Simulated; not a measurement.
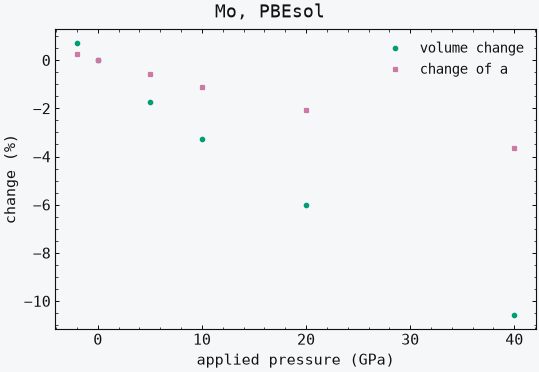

The figure shows the volume change and change of a against applied pressure for Mo, space group Im-3m (No. 229).

Cell as given: a = 2.710 Å, b = 2.710 Å, c = 2.710 Å, α = 109.47°, β = 109.47°, γ = 109.47°; 1 atom.

Computed with an electronic-structure code: volume, enthalpy and cell of a crystal along a series of hydrostatic pressures at zero temperature, keeping its symmetry; changes are against the given cell; the k mesh follows the cell and the gap; plane waves with PAW datasets, Γ-centred k mesh. Level: PBEsol, no spin polarisation.

- wave cutoff: 420 eV
- occupations: Gaussian
- k mesh at zero pressure: 18×18×18
- smearing width at zero pressure: 0.1 eV

The change of b equals the change of a; the change of c equals the change of a.

The point at applied pressure 2 GPa is left out of the plot. What does the calculation give there?

| applied pressure (GPa) | volume change (%) | change of a (%) |
| --- | --- | --- |
| 2 | −0.70 | −0.23 |

Time and hardware: 7 timed runs behind this took 7.8 to 21 s of wall time each (median 17 s), on one thread of Arm Neoverse V2 or Intel Xeon at 2.5 GHz (Skylake/Cascade Lake). For example: PBEsol cell relaxation, 7.8 s. The hosts were shared, and the program was a development build.
